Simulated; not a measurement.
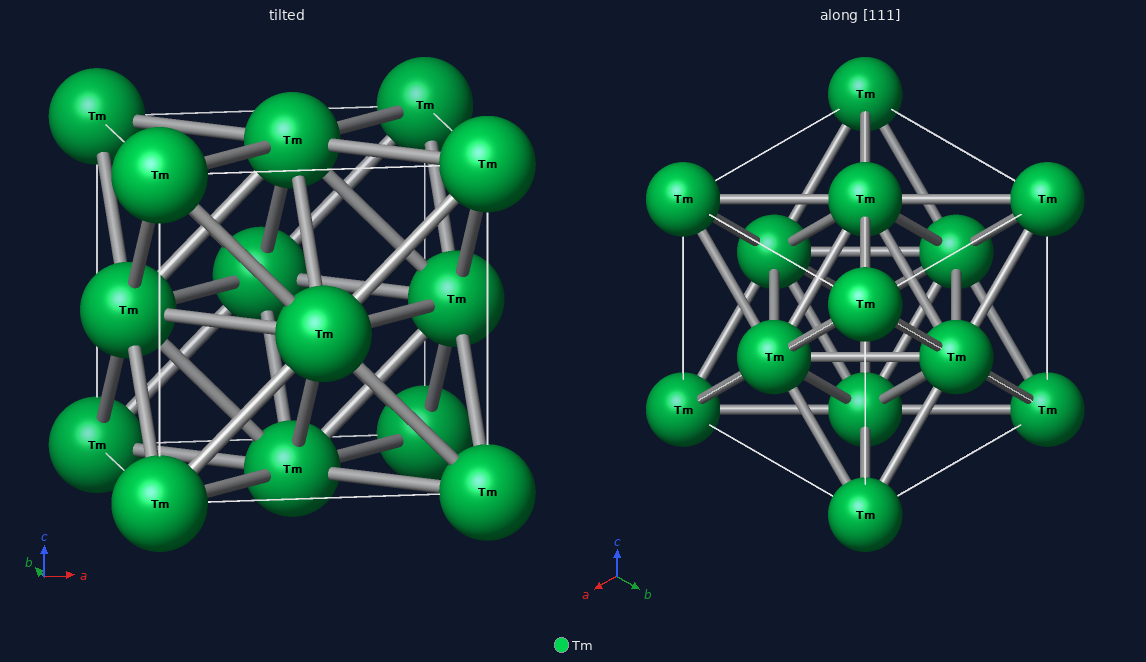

Ball-and-stick representation of a periodic structure, projected slightly off an axis and along [111]. Lines trace the edges of the conventional unit cell. Cell: a = 4.936 Å, b = 4.936 Å, c = 4.936 Å, α = 90.00°, β = 90.00°, γ = 90.00°.

Describe the crystal.

The element is thulium. Space group: Fm-3m (No. 225). Lattice: face-centred cubic. In terms of structure types, this is face-centred cubic (Cu type). The cell holds four atoms. Each Tm is bonded to twelve Tm in a cuboctahedral arrangement at about 3.5 Å. The bonds build a three-dimensional framework.

Origin of the cell: a structure listed in the Materials Project. Earlier steps of the study may have refined or changed the cell and positions. It went into a calculation with the program.

Run time: the run behind this took 1.9 min of wall time on one thread (processor not recorded). The program was a development build.
